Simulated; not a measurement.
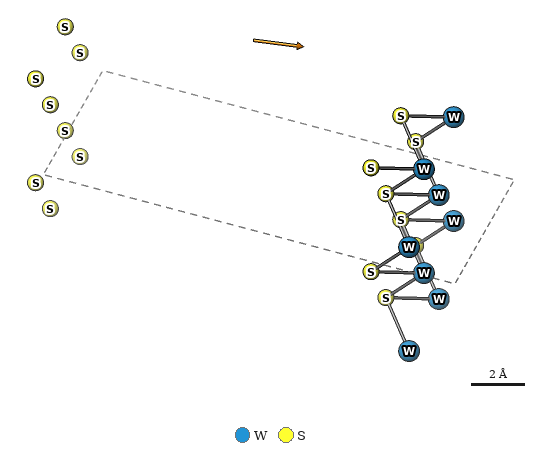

Solid WS2 (P-6m2): the crystal above a cut along the (1 0 0) plane of the conventional cell (between a plane of S below and one of W above, 1.82 Å apart) is slid rigidly by fractions of an in-plane lattice vector 17.24 Å long (a generalised stacking fault). One cut stands in each cell, which starts 10.9 Å high; nothing is relaxed, and the dashed outline marks the cut, the arrow on top the direction of slip. The picture shows the perfect crystal around the cut (dashed). Style: ball-and-stick. Shown: the layers on both sides of the cut, obliquely from above.

Theory: DFT PBEsol, scalar-relativistic, plane waves, PAW. (plane-wave cutoff 420 eV; k-point mesh 8 × 2 × 3; occupations gaussian; smearing width 0.05 eV; no spin polarisation). Energies (free energies at the smearing named) are counted from the relaxed crystal.

```
W S
1.0
     1.57289   -2.72432    0.00000
     0.00000    0.00000  -16.95342
     9.43733    5.44864    0.00000
W S
4 8
Direct
  0.50000 0.00000 0.08333
  0.00000 0.00000 0.33333
  0.50000 0.00000 0.58333
  0.00000 0.00000 0.83333
  0.00000 0.09242 0.16667
  0.50000 0.09242 0.41667
  0.00000 0.09242 0.66667
  0.50000 0.09242 0.91667
  0.00000 0.90758 0.16667
  0.50000 0.90758 0.41667
  0.00000 0.90758 0.66667
  0.50000 0.90758 0.91667
```

**Predict the energy profile (the slip: 0.000, 0.083, 0.167, 0.250, 0.333, 0.417, 0.500, 0.583, 0.667, 0.750, 0.833, 0.917, 1.000).**

```csv
slip (fraction of the lattice vector),γ (mJ/m²)
0.000,0
0.083,1726
0.167,972
0.250,1446
0.333,1612
0.417,1641
0.500,1645
0.583,1641
0.667,1612
0.750,1446
0.833,972
0.917,1726
1.000,0
```

Points that are alike by symmetry were computed once.

The curve starts and ends at zero, since a full lattice vector restores the crystal. Its highest computed point is 1726 mJ/m² at slip 0.083 and 0.917. The local minimum at 0.167 (972 mJ/m²) is a metastable fault on this line; the lower of the two humps that part it from the perfect crystal is 1726 mJ/m² high. The local minimum at 0.833 (972 mJ/m²) is a metastable fault on this line; the lower of the two humps that part it from the perfect crystal is 1726 mJ/m² high. The path is symmetric about half-way. Relaxation across the fault would lower the values. The band gap on the mesh, 2.09 eV in the reference, closes at 0.25, 0.333, 0.417, 0.50.

Limits of the set-up: without a dispersion correction the spacing of layers or molecules that only dispersion holds together is unreliable.

Time and hardware: 7 of the runs behind this (PBEsol single point; inputs of 12 atoms) needed 16 to 40 s of wall time each (median 26 s), on 2 threads of Intel Xeon 6975P-C (Granite Rapids). Launch command: `dft run input.yaml --threads 2 --pin off --max-ram 5120MiB --backend cpu --events-out ev --progress --plain --runs-dir out`. The hosts were shared with other jobs. The program was a development build.
